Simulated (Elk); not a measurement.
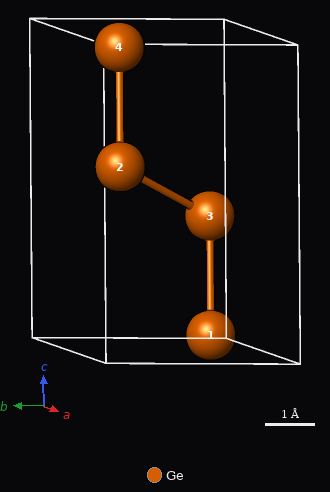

Fig. 1: The structure (ball-and-stick view of the cell of the calculation, seen at an oblique angle; atoms are numbered from 1 in the order of the input). Near neighbours in the crystal (not all of them lie inside the picture): Ge has 4 Ge at 2.41 to 2.48 Å.

# Run report: Ge, single-point calculation

The run: single-point calculation of Ge (P-1, 4 atoms in the cell). Method and program: DFT, PBE, all-electron APW+lo, Dirac cores, scalar-relativistic bands (Elk 11.2.3 (patched build)).

The structure derives from a Materials Project entry. The run did not end well. It belongs to a series of runs on one base structure; here: equal xy, yz and zx shear strains of -2 %.

The input (elk.in):
```
tasks
  0
  110
  115
  21

xctype
  20

rgkmax
  8.0

gmaxvr
  16.0

lmaxapw
  10

lmaxo
  7

lmaxi
  3

nrmtscf
  2.0

nempty
  8

epspot
  1e-06

epsengy
  1e-05

maxscl
  120

hmaxvr
  6.0

lradstp
  4

swidth
  0.001

tforce
  .true.

sppath
  './'

avec
  7.55434240322 -0.07554342403 -0.07554342403
  -3.84259372591 6.58002414210 -0.02765081228
  -0.12471016918 -0.12471016918 12.47101691839

atoms
  1
  'Ge.in'
  4
  0.666666666667 0.333333333333 0.062901250000   0.000 0.000 0.000
  0.333333333333 0.666666666667 0.562901250000   0.000 0.000 0.000
  0.666666666667 0.333333333333 0.437098750000   0.000 0.000 0.000
  0.333333333333 0.666666666667 0.937098750000   0.000 0.000 0.000

ngridk
  10 10 5

plot1d
  9 40
  0.0000000000 0.0000000000 0.0000000000
  -0.0000000000 0.0000000000 0.5000000000
  -0.5000000000 0.5000000000 0.0000000000
  0.0000000000 0.0000000000 0.0000000000
  0.0000000000 -0.5000000000 0.0000000000
  -0.5000000000 -0.0000000000 0.5000000000
  0.0000000000 0.0000000000 0.0000000000
  -0.5000000000 -0.0000000000 0.0000000000
  0.0000000000 -0.5000000000 0.5000000000
```

Species file Ge.in:
```
 'Ge'                                       : spsymb
 'germanium'                                : spname
  -32.0000                                  : spzn
   132414.6196                              : spmass
  0.353553E-06    2.1300    46.1060    500    : rminsp, rmt, rmaxsp, nrmt
  12                                        : nstsp
   1   0   1   2.00000  T                   : nsp, lsp, ksp, occsp, spcore
   2   0   1   2.00000  T
   2   1   1   2.00000  T
   2   1   2   4.00000  T
   3   0   1   2.00000  T
   3   1   1   2.00000  T
   3   1   2   4.00000  T
   3   2   2   4.00000  F
   3   2   3   6.00000  F
   4   0   1   2.00000  F
   4   1   1   1.00000  F
   4   1   2   1.00000  F
   1                                        : apword
    0.1500   0  F                           : apwe0, apwdm, apwve
   0                                        : nlx
   5                                        : nlorb
   0   2                                    : lorbl, lorbord
    0.1500   0  F                           : lorbe0, lorbdm, lorbve
    0.1500   1  F
   1   2                                    : lorbl, lorbord
    0.1500   0  F                           : lorbe0, lorbdm, lorbve
    0.1500   1  F
   2   2                                    : lorbl, lorbord
    0.1500   0  F                           : lorbe0, lorbdm, lorbve
    0.1500   1  F
   2   2                                    : lorbl, lorbord
    0.1500   0  F                           : lorbe0, lorbdm, lorbve
   -1.0759   0  T
   0   2                                    : lorbl, lorbord
    0.1500   0  F                           : lorbe0, lorbdm, lorbve
   -0.4380   0  T
```

Launched with:
```bash
OMP_NUM_THREADS=1 elk
```

INFO.OUT (set-up, first and last loops):
```
┌─────────────────────────┐
│ Elk code version 11.2.3 │
└─────────────────────────┘

All units are atomic (Hartree, Bohr, etc.)

┌─────────────────────────────────────────────────┐
│ Ground-state run starting from atomic densities │
└─────────────────────────────────────────────────┘

Lattice vectors :
   7.554342403     -0.7554342403E-01 -0.7554342403E-01
  -3.842593726       6.580024142     -0.2765081228E-01
 -0.1247101692     -0.1247101692       12.47101692

Reciprocal lattice vectors :
  0.8367511521      0.4887005209      0.1325451673E-01
  0.9702979676E-02  0.9605949879      0.9702979676E-02
  0.5090149647E-02  0.5090149646E-02  0.5039248150

Unit cell volume      :    616.1616359
Brillouin zone volume :   0.4025732843

Muffin-tin inner radius fraction :   0.1000000000E-01

Nuclei treated as point charges

Species : 1 (Ge)
 parameters loaded from : Ge.in
 name : germanium
 nuclear charge    :   -32.00000000
 electronic charge :    32.00000000
 atomic mass :    132414.6196
 muffin-tin radius :    2.130000000
 number of radial points in muffin-tin :    997
 inner part over the whole radius :   0.9570452881E-02
 number on inner part of muffin-tin    :    713
 approximate nuclear radius :   0.7637961215E-04
 number of mesh points to nuclear radius :    372
 atomic positions (lattice), magnetic fields (Cartesian) :
  1 :   0.16666667  0.33333333  0.06290125    0.00000000  0.00000000  0.00000000
  2 :  -0.16666667 -0.33333333 -0.43709875    0.00000000  0.00000000  0.00000000
  3 :   0.16666667  0.33333333  0.43709875    0.00000000  0.00000000  0.00000000
  4 :  -0.16666667 -0.33333333 -0.06290125    0.00000000  0.00000000  0.00000000

Total number of atoms per unit cell :    4
Total muffin-tin volume :    161.9151218
 ratio of muffin-tin to unit cell volume :   0.2627802713

Spin treatment :
 spin-unpolarised

Number of Bravais lattice symmetries :    2
Number of crystal symmetries         :    2
Crystal has inversion symmetry
Real symmetric eigensolver will be used

k-point grid :     10    10     5
k-point offset :    0.000000000       0.000000000       0.000000000
k-point set is reduced with full crystal symmetry group
Total number of k-points :      252

Muffin-tin radius times maximum |G+k| :    8.000000000
 using average radius
Maximum |G+k| for APW functions       :    3.755868545
Maximum (1/2)|G+k|²                   :    7.053274262
Maximum |G| for potential and density :    16.00000000
Constant for pseudocharge density :    9
 order of it for each species :   16
 order of it for pair densities of each species (exact exchange by exxq0 0: 17) :   13
Radial integration step length :    4

G-vector grid sizes :     40    40    64
Number of G-vectors :    42647

Maximum angular momentum used for
 APW functions            :   10
 outer part of muffin-tin :    7
 inner part of muffin-tin :    3

Total nuclear charge    :   -128.0000000
Total core charge       :    72.00000000
Total valence charge    :    56.00000000
Total excess charge     :    0.000000000
Total electronic charge :    128.0000000

Effective Wigner radius, rₛ :    1.047446923

Number of empty states         :     32
Total number of valence states :     61
Total number of core states    :     72

Third-order local-orbitals added for an l without core states : T
Total number of local-orbitals :     80

Exchange-correlation functional :     20     0     0
 Perdew-Burke-Ernzerhof, Phys. Rev. Lett. 77, 3865 (1996)
 gradient requirement :    1
 generalised gradient approximation (GGA)

Smearing type :    3
 Fermi-Dirac
Smearing width :   0.1000000000E-02
Effective electronic temperature (K) :    315.7750248

Mixing type :    3
 Broyden mixing, J. Phys. A: Math. Gen. 17, L317 (1984)

Kohn-Sham potential initialised from atomic data

┌──────────────────────────────┐
│ Self-consistent loop started │
└──────────────────────────────┘

┌─────────────────┐
│ Loop number : 1 │
└─────────────────┘

Energies :
 Fermi                       :     0.12361623020353
 sum of occupied eigenvalues :     -4844.0522250328
 electron kinetic            :      8573.0419187622
 core electron kinetic       :      7945.7303026666
 Coulomb                     :     -16651.207604770
 Coulomb potential           :     -12993.705766874
 nuclear-nuclear             :     -1027.6024088621
 electron-nuclear            :     -18273.717159958
 Hartree                     :      2650.1119640504
 Madelung                    :     -10154.354721333
 xc potential                :     -423.38837692121
 exchange                    :     -312.77811168985
 correlation                 :     -6.2511810049230
 electron entropic           :    -0.81031902131878E-05
 total energy                :     -8397.1949868053

Density of states at Fermi energy :    2.583471520
 (states/Hartree/unit cell)

Estimated indirect band gap :   0.8525290566E-03
 from k-point 1 to k-point 1
Estimated direct band gap   :   0.8525290566E-03
 at k-point 1

Charges :
 core                        :    72.00000000
 valence                     :    56.00000000
 interstitial                :    8.365433528
 muffin-tins (core leakage)
  species : 1 (Ge)
   atom 1                    :    29.90822616     (  0.1566532587E-02)
   atom 2                    :    29.90905707     (  0.1566658043E-02)
   atom 3                    :    29.90905707     (  0.1566658043E-02)
   atom 4                    :    29.90822616     (  0.1566532587E-02)
 total in muffin-tins        :    119.6345665
 total calculated charge     :    127.9935496
 total charge                :    128.0000000
 error                       :   0.6450351063E-02

┌─────────────────┐
│ Loop number : 2 │
└─────────────────┘

Energies :
 Fermi                       :     0.12437667401424
 sum of occupied eigenvalues :     -4843.9709966369
 electron kinetic            :      8569.9384918795
 core electron kinetic       :      7943.7787811077
 Coulomb                     :     -16651.221599420
 Coulomb potential           :     -12993.696849902
 nuclear-nuclear             :     -1027.6024088621
 electron-nuclear            :     -18273.752275768
 Hartree                     :      2650.1330852101
 Madelung                    :     -10154.373174469
 xc potential                :     -420.21263861494
 exchange                    :     -312.77928500284
 correlation                 :     -6.2512072295371
 electron entropic           :    -0.81401009673986E-05
 total energy                :     -8400.3136079131

Density of states at Fermi energy :    2.587403459
 (states/Hartree/unit cell)

Estimated indirect band gap :   0.9366192345E-03
 from k-point 1 to k-point 1
Estimated direct band gap   :   0.9366192345E-03
 at k-point 1

Charges :
 core                        :    72.00000000
 valence                     :    56.00000000
 interstitial                :    8.365547402
 muffin-tins (core leakage)
  species : 1 (Ge)
   atom 1                    :    29.90819730     (  0.1566142568E-02)
   atom 2                    :    29.90902900     (  0.1566268229E-02)
   atom 3                    :    29.90902900     (  0.1566268229E-02)
   atom 4                    :    29.90819730     (  0.1566142568E-02)
 total in muffin-tins        :    119.6344526
 total calculated charge     :    127.9935521
 total charge                :    128.0000000
 error                       :   0.6447910833E-02

RMS change in Kohn-Sham potential (target) :   0.1362184717     (  0.1000000000E-05)
Absolute change in total energy (target)   :    3.118621108     (  0.1000000000E-04)

[... loops left out ...]

┌──────────────────┐
│ Loop number : 13 │
└──────────────────┘

Energies :
 Fermi                       :     0.20801735458799
 sum of occupied eigenvalues :     -4833.9617078335
 electron kinetic            :      8573.9217232057
 core electron kinetic       :      7944.9678924880
 Coulomb                     :     -16651.229782347
 Coulomb potential           :     -12992.851272887
 nuclear-nuclear             :     -1027.6024088621
 electron-nuclear            :     -18274.427682638
 Hartree                     :      2650.8003091529
 Madelung                    :     -10154.804145903
 xc potential                :     -415.03215815172
 exchange                    :     -312.81418036727
 correlation                 :     -6.2528678351349
 electron entropic           :    -0.12283722989741E-04
 total energy                :     -8396.3751196272

Density of states at Fermi energy :    3.491893338
 (states/Hartree/unit cell)

Estimated indirect band gap :   0.2448353493E-02
 from k-point 1 to k-point 53
Estimated direct band gap   :   0.3831363917E-02
 at k-point 1

Charges :
 core                        :    72.00000000
 valence                     :    56.00000000
 interstitial                :    8.377685879
 muffin-tins (core leakage)
  species : 1 (Ge)
   atom 1                    :    29.90520179     (  0.1536461553E-02)
   atom 2                    :    29.90595527     (  0.1536575614E-02)
   atom 3                    :    29.90595527     (  0.1536575614E-02)
   atom 4                    :    29.90520179     (  0.1536461553E-02)
 total in muffin-tins        :    119.6223141
 total calculated charge     :    127.9937659
 total charge                :    128.0000000
 error                       :   0.6234130022E-02

RMS change in Kohn-Sham potential (target) :   0.8916859521E-07 (  0.1000000000E-05)
Absolute change in total energy (target)   :   0.1239809317E-03 (  0.1000000000E-04)

┌──────────────────┐
│ Loop number : 14 │
└──────────────────┘
```

File EVALCORE.OUT:
```
Species :    1 (Ge), atom :    1
 n =  1, l =  0, k =  1 :   -402.3158595
 n =  2, l =  0, k =  1 :   -50.01355814
 n =  2, l =  1, k =  1 :   -44.44290786
 n =  2, l =  1, k =  2 :   -43.27161808
 n =  3, l =  0, k =  1 :   -5.812313752
 n =  3, l =  1, k =  1 :   -3.976081507
 n =  3, l =  1, k =  2 :   -3.818957427

Species :    1 (Ge), atom :    2
 n =  1, l =  0, k =  1 :   -402.3158740
 n =  2, l =  0, k =  1 :   -50.01358357
 n =  2, l =  1, k =  1 :   -44.44293189
 n =  2, l =  1, k =  2 :   -43.27164228
 n =  3, l =  0, k =  1 :   -5.812345654
 n =  3, l =  1, k =  1 :   -3.976113768
 n =  3, l =  1, k =  2 :   -3.818989869

Species :    1 (Ge), atom :    3
 n =  1, l =  0, k =  1 :   -402.3158740
 n =  2, l =  0, k =  1 :   -50.01358357
 n =  2, l =  1, k =  1 :   -44.44293189
 n =  2, l =  1, k =  2 :   -43.27164228
 n =  3, l =  0, k =  1 :   -5.812345654
 n =  3, l =  1, k =  1 :   -3.976113768
 n =  3, l =  1, k =  2 :   -3.818989869

Species :    1 (Ge), atom :    4
 n =  1, l =  0, k =  1 :   -402.3158595
 n =  2, l =  0, k =  1 :   -50.01355814
 n =  2, l =  1, k =  1 :   -44.44290786
 n =  2, l =  1, k =  2 :   -43.27161808
 n =  3, l =  0, k =  1 :   -5.812313752
 n =  3, l =  1, k =  1 :   -3.976081507
 n =  3, l =  1, k =  2 :   -3.818957427
```

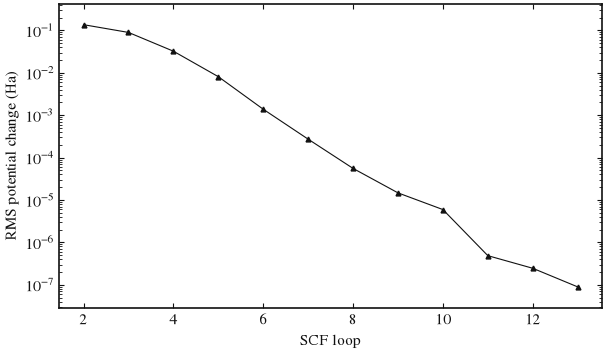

Fig. 2: Convergence of the self-consistent field: RMS potential change against the SCF loop. The run ended after 13 loops.

What the run reported:

| quantity | value |
| --- | --- |
| outcome | stopped at the time limit |
| space group (tolerance 0.01 Å) | P-1 (2) |
| hardware | 1 thread of Arm Neoverse N1, 60 GiB of memory available, shared host |
| wall time | 18 min |
| peak memory | 0.32 GiB |

Diagnosis:

The run was cut off by its time limit, so the output is incomplete.
